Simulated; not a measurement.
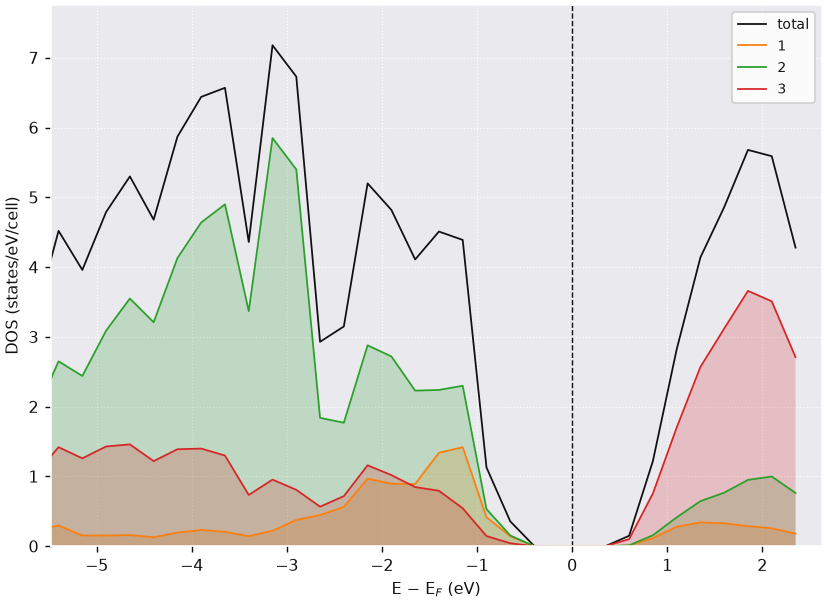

Density of states. Energies are counted from the Fermi level. The partial curves are projected on Löwdin-orthogonalised atomic shells.

System: SnS, space group Pnma (No. 62), 8 atoms in the cell, a database entry, rescaled.

DFT with r2SCAN, PAW plane waves, no spin polarisation, 6×3×7 k mesh, 500 eV cutoff, Fermi-Dirac smearing of 0.1 eV.

> Assign each number in the legend. The candidates: S 3p, Sn 5p, Sn 5s.

1 is Sn 5s; 2 is S 3p; 3 is Sn 5p.

> Metal or insulator, going by the density of states?

There is a gap; over the k points computed it is 0.79 eV.

Cost: the run behind this (8 atoms in its input) took 4.8 min of wall time on one thread (processor not recorded). The program was a development build.
